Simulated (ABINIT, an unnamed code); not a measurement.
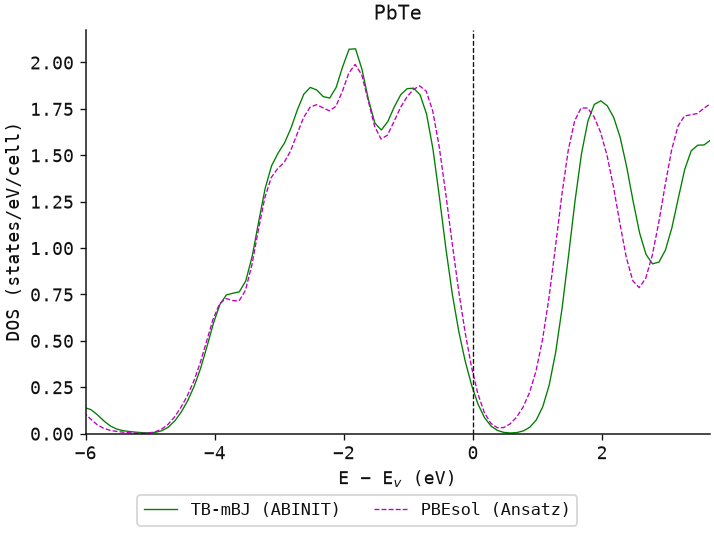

Total densities of states of rocksalt PbTe, space group Fm-3m, 2 atoms in the primitive cell (cubic a = 6.462 Å), by two methods on the same cell. The DOS curves are built from the levels of the k mesh with Gaussians 0.55 eV wide, which also blur the band edges; ripples of that width can come from the mesh. Each is counted from its own valence-band top.

Q: How do the methods compare?

A: TB-mBJ (ABINIT) gives a gap of 1.09 eV and PBEsol (unnamed code) gives a gap of 0.67 eV.

Settings. TB-mBJ (ABINIT): JTH PAW LDA v2.0, no spin polarisation, no spin-orbit coupling, 7×7×7 k mesh, 707 eV cutoff, Fermi-Dirac smearing of 0.05 eV (ABINIT 10.8.3 (patched build)). PBEsol (unnamed code): unnamed-code PAW, no spin polarisation, no spin-orbit coupling, 7×7×7 k mesh, 420 eV cutoff, Fermi-Dirac smearing of 0.05 eV (unnamed code).

Gaps are the smallest over all k points computed. The two runs differ in program as well. Spin-orbit coupling is left out, which matters for Pb and Te. The PAW data sets were made with another functional. PBEsol (unnamed code): the k mesh misses the band edges, so the gap on the mesh is wider than the one along the path. TB-mBJ (ABINIT): the constant c of TB-mBJ comes from the pseudo density here, which moves gaps by up to 0.3 eV between sets of potentials. TB-mBJ (ABINIT): the mesh misses the band edges, which the band path finds closer together.

Wall times with 2 atoms in the input: PBEsol band structure in the unnamed code, 1.7 s on 2 threads, on Intel Xeon 6975P-C (Granite Rapids). The times give a sense of scale. The hosts were shared, so the times are rough. The unnamed code was a development build.
